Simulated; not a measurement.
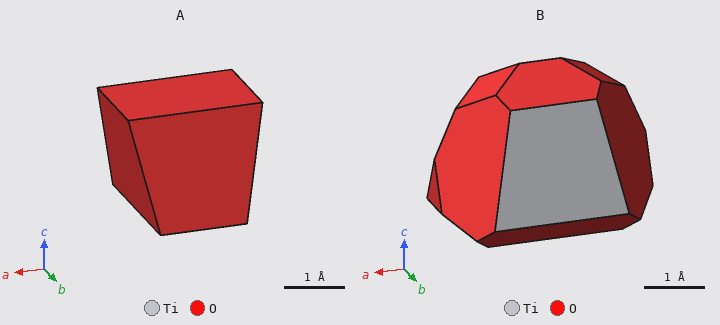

Computed Voronoi cells of the 2 sites of this structure, drawn to one scale and in one orientation; each face has the colour of the neighbour behind it.

TiO2, space group I4_1/amd:1 (No. 141), a = 3.778 Å, b = 3.778 Å, c = 9.583 Å, α = 90.00°, β = 90.00°, γ = 90.00°

```
site  Wyckoff       x       y       z
  Ti       4a  0.0000  0.0000  0.0000
   O       8e  0.0000  0.0000  0.2073
```

Origin: the end point of a relaxation with DFT, r2SCAN, plane waves, PAW.

Q: Which cell belongs to which site?

A: A is Ti (6 faces above 1 % of the solid angle, 7.6 Å³, facing only O); B is O (15 faces above 1 % of the solid angle, 13.3 Å³, facing O 50 %, Ti 50 %).
